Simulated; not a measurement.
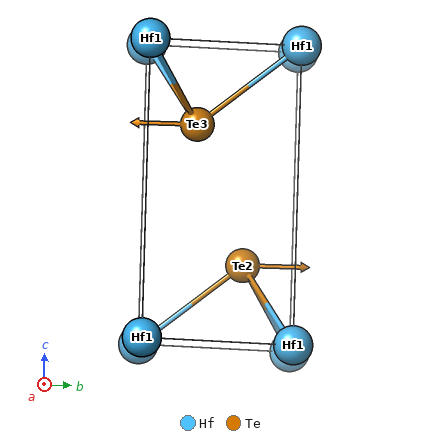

The system is HfTe₂ (P-3m1, No. 164; 3 atoms in the cell); the picture shows the reference structure; orange arrows give the pattern of the mode. The energy is mapped over a normal mode and a strain (zone-centre modes of the 3-atom cell of this scan) (x along [1 0 0], y along [1 2 0], z along [0 0 1] of the conventional cell). First axis: amplitude of mode 5 (106 cm⁻¹), largest displacement in the unstrained cell. Second axis: equal normal strain along x, y and z. Nothing is relaxed (the pattern is fixed in fractional coordinates). The grid has 5 × 5 points. Points are written as (first, second). Energies are in meV per cell, from the lowest grid point. All numbers below come from DFT LDA, scalar-relativistic, plane waves, PAW. Settings: cutoff 420 eV, k-mesh 12×12×6 in the order of the run's cell vectors, gaussian smearing 0.15 eV, no spin polarisation.

Its coordinates:

```xyz
3
Lattice="3.8382 0.0000 0.0000 -1.9191 3.3240 0.0000 0.0000 0.0000 6.5055" Properties=species:S:1:pos:R:3 pbc="T T T"
Hf    0.0000    0.0000    0.0000
Te    0.0000    2.2160    1.7721
Te    1.9191    1.1080    4.7335
```

Range: amplitude of mode 5 (106 cm⁻¹), largest displacement in the unstrained cell from −0.238 to 0.238 Å; equal normal strain along x, y and z from −2.50 to 2.50 %.

### Predict the map.

The lowest grid point is at (0.000 Å, 0.00 %). It is the only kind of minimum in the scanned range. The highest grid point, (−0.238 Å, −2.50 %), lies 526 meV above the lowest.

| second ↓, first → | −0.238 | −0.119 | 0.000 | 0.119 | 0.238 |
| --- | --- | --- | --- | --- | --- |
| 2.50 | 378 | 166 | 102 | 159 | 316 |
| 1.25 | 333 | 99 | 27 | 90 | 266 |
| 0.00 | 338 | 80 | 0 | 71 | 265 |
| −1.25 | 400 | 116 | 28 | 106 | 321 |
| −2.50 | 526 | 214 | 117 | 203 | 439 |

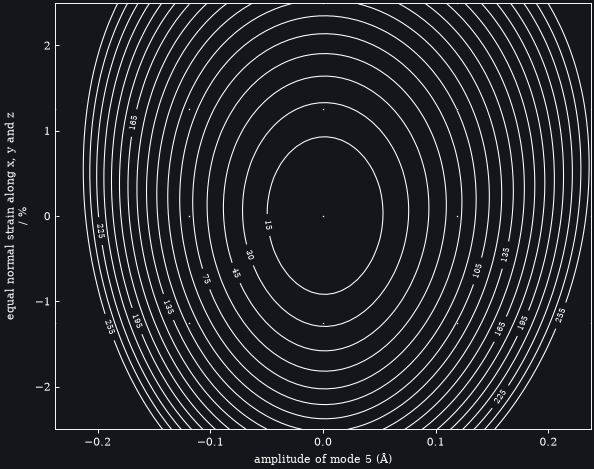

The picture shows contour lines labelled in meV (none above 255), dots at the grid points. Between grid points the surface is interpolated.

Time for the 25 points that were run: 17 min on 2 threads of Arm Neoverse N1, on a shared host.

PAW datasets: the set soft_1.
